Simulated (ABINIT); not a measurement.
# Ge (I4_1/amd) in ABINIT: equation of state

How stiff is Ge in PBE, and what volume does it want? The cell is scaled to several volumes.

All numbers are computed with ABINIT 10.8.3 (patched build); they aren't measurements. Logs are shortened: lines on timing, memory, paths and dates and some standing lists are left out, and cuts for length are marked. The log counts tension as positive stress, the text compression.

## Step 1: Starting point

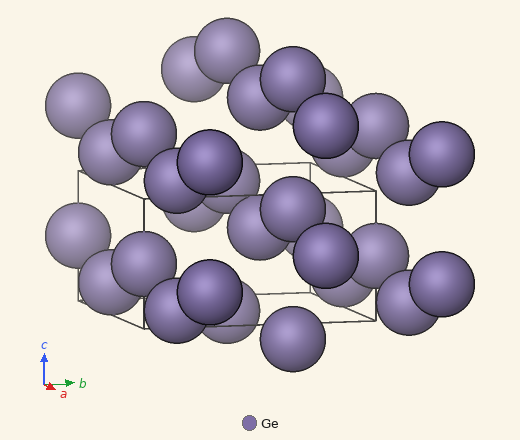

The structure, seen slightly off an axis (germanium purple).

This isn't the form of Ge at room conditions, which is diamond.

## Step 2: Equation of state, PBE

run.abi

```
# Datasets: one volume each
ndtset 7
getwfk -1
scalecart1 3*0.9795861087
scalecart2 3*0.9864848297
scalecart3 3*0.9932883884
scalecart4 3*1.0000000000
scalecart5 3*1.0066227096
scalecart6 3*1.0131594038
scalecart7 3*1.0196128224

# Pseudopotentials
pp_dirpath "./"
pseudos "Ge.GGA_PBE-JTH.xml"

# Structure
acell 3.8998406021 3.8998406021 3.8998406021 Angstrom
rprim
    -0.6601525502     0.6601525502     0.3583255794
     0.6601525502    -0.6601525502     0.3583255794
     0.6601525502     0.6601525502    -0.3583255794
ntypat 1
znucl 32
natom 2
typat 1 1
xred
     0.5000000000     0.5000000000     0.0000000000
     0.2500000000     0.7500000000     0.5000000000

# Plane-wave basis
ecut 598.650497 eV
pawecutdg 44.0
pawxcdev 0

# k points
kptopt 1
ngkpt 11 11 11
nshiftk 1
shiftk 0.0 0.0 0.0

# Exchange and correlation
ixc 11

# Bands and occupations
nband 18
occopt 3
tsmear 0.05 eV

# SCF cycle
nstep 100
tolvrs 1.0e-9

# Output
iomode 3
prtwf 1
prtden 0
prteig 0
prtebands 0
```

Potentials or basis: JTH PAW PBE v2.0.

On the command line:

```
$ abinit run.abi > log 2>&1
```

run.abo:

```text
.Version 10.8.3 of ABINIT
 DATASET    1 : space group I4_1/a m d (#141); Bravais tI (body-center tetrag.)
================================================================================
 Values of the parameters that define the memory need for DATASET  1.
     intxc =       0    ionmov =       0      iscf =      17    lmnmax =      18
     lnmax =       6     mgfft =      32  mpssoang =       3    mqgrid =    3001
     natom =       2  nloc_mem =       2    nspden =       1   nspinor =       1
    nsppol =       1      nsym =      16    n1xccc =       1    ntypat =       1
    occopt =       3   xclevel =       2
       mpw =        1192          nfft =       32768          nkpt =         126
 PAW method is used; the additional fine FFT grid is defined by:
   mgfftf=        45    nfftf =     91125
================================================================================
================================================================================
[... 71 lines left out ...]
 DATASET    7 : space group I4_1/a m d (#141); Bravais tI (body-center tetrag.)
================================================================================
 Values of the parameters that define the memory need for DATASET  7.
     intxc =       0    ionmov =       0      iscf =      17    lmnmax =      18
     lnmax =       6     mgfft =      32  mpssoang =       3    mqgrid =    3001
     natom =       2  nloc_mem =       2    nspden =       1   nspinor =       1
    nsppol =       1      nsym =      16    n1xccc =       1    ntypat =       1
    occopt =       3   xclevel =       2
       mpw =        1326          nfft =       32768          nkpt =         126
 PAW method is used; the additional fine FFT grid is defined by:
   mgfftf=        48    nfftf =    110592
================================================================================
================================================================================

--------------------------------------------------------------------------------
------------- Echo of variables that govern the present computation ------------
--------------------------------------------------------------------------------
 -outvars: echo values of preprocessed input variables --------
            acell      7.3696306727E+00  7.3696306727E+00  7.3696306727E+00 Bohr
              amu      7.26100000E+01
             ecut      2.20000000E+01 Hartree
           getwfk          -1
                       outvar_i_n : Printing only first  50 k-points.
              ixc          11
           jdtset        1    2    3    4    5    6    7
                       outvar_i_n : Printing only first  50 k-points.
         kptrlatt       11    0    0      0   11    0      0    0   11
          kptrlen1     5.69100326E+01
          kptrlen2     5.73108207E+01
          kptrlen3     5.77060802E+01
          kptrlen4     5.80959980E+01
          kptrlen5     5.84807509E+01
          kptrlen6     5.88605067E+01
          kptrlen7     5.92354245E+01
            natom           2
            nband          18
           ndtset           7
            ngfft          32      32      32
          ngfftdg1         45      45      45
          ngfftdg2         45      45      45
          ngfftdg3         45      45      45
          ngfftdg4         45      45      45
          ngfftdg5         48      48      48
          ngfftdg6         48      48      48
          ngfftdg7         48      48      48
             nkpt         126
            nstep         100
             nsym          16
           ntypat           1
                       prtocc : prtvol=0, do not print more k-points.
           occopt           3
        pawecutdg      4.40000000E+01 Hartree
         pawxcdev           0
           prtden           0
        prtebands           0
           prteig           0
            rprim1    -6.4667626780E-01  6.4667626780E-01  3.5101075997E-01
                       6.4667626780E-01 -6.4667626780E-01  3.5101075997E-01
                       6.4667626780E-01  6.4667626780E-01 -3.5101075997E-01
            rprim2    -6.5123047606E-01  6.5123047606E-01  3.5348274817E-01
                       6.5123047606E-01 -6.5123047606E-01  3.5348274817E-01
                       6.5123047606E-01  6.5123047606E-01 -3.5348274817E-01
            rprim3    -6.5572186269E-01  6.5572186269E-01  3.5592063728E-01
                       6.5572186269E-01 -6.5572186269E-01  3.5592063728E-01
                       6.5572186269E-01  6.5572186269E-01 -3.5592063728E-01
            rprim4    -6.6015255020E-01  6.6015255020E-01  3.5832557940E-01
                       6.6015255020E-01 -6.6015255020E-01  3.5832557940E-01
                       6.6015255020E-01  6.6015255020E-01 -3.5832557940E-01
            rprim5    -6.6452454883E-01  6.6452454883E-01  3.6069866565E-01
                       6.6452454883E-01 -6.6452454883E-01  3.6069866565E-01
                       6.6452454883E-01  6.6452454883E-01 -3.6069866565E-01
            rprim6    -6.6883976418E-01  6.6883976418E-01  3.6304093039E-01
                       6.6883976418E-01 -6.6883976418E-01  3.6304093039E-01
                       6.6883976418E-01  6.6883976418E-01 -3.6304093039E-01
            rprim7    -6.7310000492E-01  6.7310000492E-01  3.6535335535E-01
                       6.7310000492E-01 -6.7310000492E-01  3.6535335535E-01
                       6.7310000492E-01  6.7310000492E-01 -3.6535335535E-01
          spgroup         141
           tolvrs      1.00000000E-09
           tsmear      1.83746611E-03 Hartree
            typat      1  1
           useylm           1
                       outvars : Printing only first  50 k-points.
           xangst1     4.7557870561E-19  4.7557870561E-19  1.3688860135E+00
                       2.5219343656E+00  2.3500188930E-16  6.8444300676E-01
           xangst2     1.6013120395E-17  1.6013120395E-17  1.3785263735E+00
                       2.5396950519E+00 -1.8804098639E-16  6.8926318673E-01
           xangst3    -4.8406151323E-17  1.3769020262E-16  1.3880337524E+00
                       2.5572107438E+00 -2.3500188930E-16  6.9401687620E-01
           xangst4    -8.5082413722E-17  9.9095588627E-17  1.3974126433E+00
                       2.5744897188E+00  9.2089001175E-17  6.9870632166E-01
           xangst5    -8.4148964944E-18 -8.4148964944E-18  1.4066673014E+00
                       2.5915398166E+00 -1.8228506124E-16  7.0333365072E-01
           xangst6     1.6368501652E-17  1.6368501652E-17  1.4158017606E+00
                       2.6083684686E+00  5.4585183758E-17  7.0790088028E-01
           xangst7    -8.8350084611E-17  2.4509389666E-17  1.4248198493E+00
                       2.6249827285E+00  2.3500188930E-16  7.1240992465E-01
            xcart1     8.9871350492E-19  8.9871350492E-19  2.5868196631E+00
                       4.7657652585E+00  4.4408920985E-16  1.2934098316E+00
            xcart2     3.0260411968E-17  3.0260411968E-17  2.6050373032E+00
                       4.7993280913E+00 -3.5534596473E-16  1.3025186516E+00
            xcart3    -9.1474368811E-17  2.6019677318E-16  2.6230036456E+00
                       4.8324279520E+00 -4.4408920985E-16  1.3115018228E+00
            xcart4    -1.6078246007E-16  1.8726352279E-16  2.6407271807E+00
                       4.8650804826E+00  1.7402299143E-16  1.3203635904E+00
            xcart5    -1.5901849752E-17 -1.5901849752E-17  2.6582159500E+00
                       4.8973004978E+00 -3.4446884258E-16  1.3291079750E+00
            xcart6     3.0931985213E-17  3.0931985213E-17  2.6754775760E+00
                       4.9291020412E+00  1.0315104783E-16  1.3377387880E+00
            xcart7    -1.6695746312E-16  4.6316033982E-17  2.6925192939E+00
                       4.9604984421E+00  4.4408920985E-16  1.3462596470E+00
             xred      5.0000000000E-01  5.0000000000E-01  1.8857695589E-19
                       2.5000000000E-01  7.5000000000E-01  5.0000000000E-01
            znucl       32.00000

================================================================================

 chkinp: Checking input parameters for consistency, jdtset=   1.

 chkinp: Checking input parameters for consistency, jdtset=   2.
[... 40 lines left out ...]
 getcut: wavevector=  0.0000  0.0000  0.0000  ngfft=  45  45  45
         ecut(hartree)=     44.000   => boxcut(ratio)=   2.04172

--- Pseudopotential description ------------------------------------------------
- pspini: atom type   1  psp file is ./Ge.GGA_PBE-JTH.xml
 Pseudopotential format is: paw10
 basis_size (lnmax)=  6 (lmn_size= 18), orbitals=   0   0   1   1   2   2
 Spheres core radius: rc_sph= 2.30476891
 Shapefunction is SIN type: shapef(r)=[sin(pi*r/rshp)/(pi*r/rshp)]**2
 Radius for shape functions =  1.99988291
 Compensation charge density is not taken into account in XC energy/potential

   1.13473484E+03                                ecore*ucvol(ha*bohr**3)
--------------------------------------------------------------------------------

[... 1269 lines left out ...]
-Cartesian components of stress tensor (GPa)         [Pressure= -1.5282E+00 GPa]
- sigma(1 1)=  1.41072698E+00  sigma(3 2)=  0.00000000E+00
- sigma(2 2)=  1.41072698E+00  sigma(3 1)=  0.00000000E+00
- sigma(3 3)=  1.76300360E+00  sigma(2 1)=  0.00000000E+00

== END DATASET(S) ==============================================================
================================================================================

 -outvars: echo values of variables after computation  --------
            acell      7.3696306727E+00  7.3696306727E+00  7.3696306727E+00 Bohr
           etotal1    -1.9113879257E+02
           etotal2    -1.9114020025E+02
           etotal3    -1.9114125315E+02
           etotal4    -1.9114199605E+02
           etotal5    -1.9114245330E+02
           etotal6    -1.9114265864E+02
           etotal7    -1.9114263166E+02
            fcart1     4.5519814169E-31  6.0003391404E-31 -4.9555018823E-31
                      -4.5519814169E-31 -6.0003391404E-31  4.9555018823E-31
            fcart2     4.6023328528E-30  5.5885470355E-30 -6.0564269407E-31
                      -4.6023328528E-30 -5.5885470355E-30  6.0564269407E-31
            fcart3     0.0000000000E+00  2.6118908774E-30  8.4003792660E-47
                       0.0000000000E+00 -2.6118908774E-30 -8.4003792660E-47
            fcart4    -9.5261688573E-31 -2.1281866596E-30  3.8834726444E-30
                       9.5261688573E-31  2.1281866596E-30 -3.8834726444E-30
            fcart5    -3.2216152779E-31  8.0540381949E-31  8.9028986365E-31
                       3.2216152779E-31 -8.0540381949E-31 -8.9028986365E-31
[... 38 lines left out ...]
                       0.0000000000E+00  0.0000000000E+00  0.0000000000E+00
           xangst1     4.7557870561E-19  4.7557870561E-19  1.3688860135E+00
                       2.5219343656E+00  2.3500188930E-16  6.8444300676E-01
           xangst2     1.6013120395E-17  1.6013120395E-17  1.3785263735E+00
                       2.5396950519E+00 -1.8804098639E-16  6.8926318673E-01
           xangst3    -4.8406151323E-17  1.3769020262E-16  1.3880337524E+00
                       2.5572107438E+00 -2.3500188930E-16  6.9401687620E-01
           xangst4    -8.5082413722E-17  9.9095588627E-17  1.3974126433E+00
                       2.5744897188E+00  9.2089001175E-17  6.9870632166E-01
           xangst5    -8.4148964944E-18 -8.4148964944E-18  1.4066673014E+00
                       2.5915398166E+00 -1.8228506124E-16  7.0333365072E-01
           xangst6     1.6368501652E-17  1.6368501652E-17  1.4158017606E+00
                       2.6083684686E+00  5.4585183758E-17  7.0790088028E-01
           xangst7    -8.8350084611E-17  2.4509389666E-17  1.4248198493E+00
                       2.6249827285E+00  2.3500188930E-16  7.1240992465E-01
             xred      5.0000000000E-01  5.0000000000E-01  1.8857695589E-19
                       2.5000000000E-01  7.5000000000E-01  5.0000000000E-01
 Calculation completed.
```

Wall time 13 min (1 thread of Intel Xeon Platinum 8259CL at 2.50GHz (Skylake/Cascade Lake), shared host); peak memory 0.24 GiB.

What came out:

```
Equilibrium volume                        : 19.41 Å³/atom
Bulk modulus at fixed shape and positions : 68 GPa
Pressure derivative of the bulk modulus   : 4.5
```

Energy against volume, from the lowest point:
| volume (Å³/atom) | energy (meV/atom) |
| --- | --- |
| 17.413 | 52.60 |
| 17.783 | 33.45 |
| 18.154 | 19.12 |
| 18.524 | 9.02 |
| 18.895 | 2.79 |
| 19.265 | 0.00 |
| 19.636 | 0.37 |

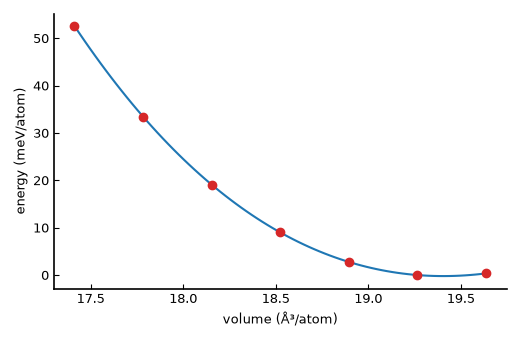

The points and the Birch-Murnaghan fit.

Caveat: pressures at fixed basis lie under the slope of the energies; the cell was scaled at fixed shape and fractional positions, which overstates the stiffness of a crystal with free parameters, most of all of layers and chains.
